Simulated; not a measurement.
Input of the run:

```
crystal:
  lattice:
    - [2.1916970907, 1.2400693672, 7.4573618718]
    - [-2.1916970907, 1.2400693672, 7.4573618718]
    - [0.0, -2.4801387344, 7.4573618717]
  atoms:
    - { symbol: Ca, position: [0.2302336925, 0.2302336925, 0.2340018785] }
    - { symbol: Ca, position: [0.7697663075, 0.7697663075, 0.7659981215] }
    - { symbol: As, position: [0.5, 0.5, 0.5] }
    - { symbol: I, position: [0.0, 0.0, 0.0] }
kpoints:
  mp_grid: { grid: [8, 8, 8] }
  band_path:
    path:
      - [0.0, 0.0, 0.0]
      - [0.5, 0.5, 0.5]
      - [0.8141387755, 0.1858612245, 0.5]
      - [0.5, -0.1858612245, 0.1858612245]
      - [0.5, 0.0, 0.0]
      - [0.3429306123, -0.3429306123, 0.0]
      - [0.6570693877, 0.0, 0.3429306123]
      - [0.5, 0.0, 0.5]
      - [0.0, 0.5, 0.5]
    npoints: 1
hamiltonian:
  xc: pbe
scf:
  occupations: { method: fermi_dirac, width: 0.02 }
  n_extra_bands: 5
output:
  forces: true
  stress: true
  eigenvalues: true
```

Launched with:
```bash
dft run input.yaml --threads 4 --pin off --max-ram 4608MiB --backend cpu --events-out ev --progress --plain --runs-dir out
```

What does the calculation give for the electronic structure?

There is a gap; over the k points computed it is 1.42 eV (indirect; the smallest direct gap is 1.74 eV). The upper group of valence states starts about 4.6 eV under the valence-band top, with a gap beneath it; it holds about 12 electrons a cell.

Spin-orbit coupling is left out, which matters for I.

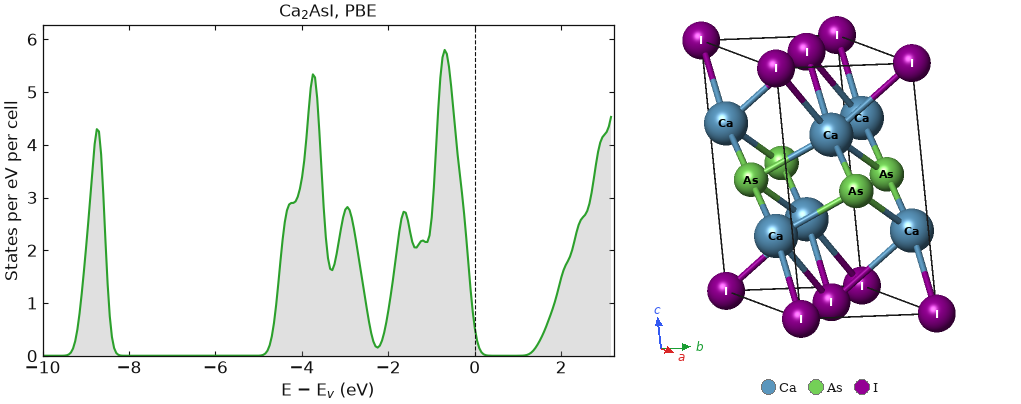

Density of states, beside the structure. Energies are counted from the top of the valence band. The curve is built from the levels of the k mesh with Gaussians 0.3 eV wide, which also blur the band edges.

The PBE single point behind this (4 atoms in its input) took 10 s of wall time on 4 threads of Arm Neoverse V1, with a peak memory of 0.71 GiB. The host was shared with other jobs. The program was a development build.
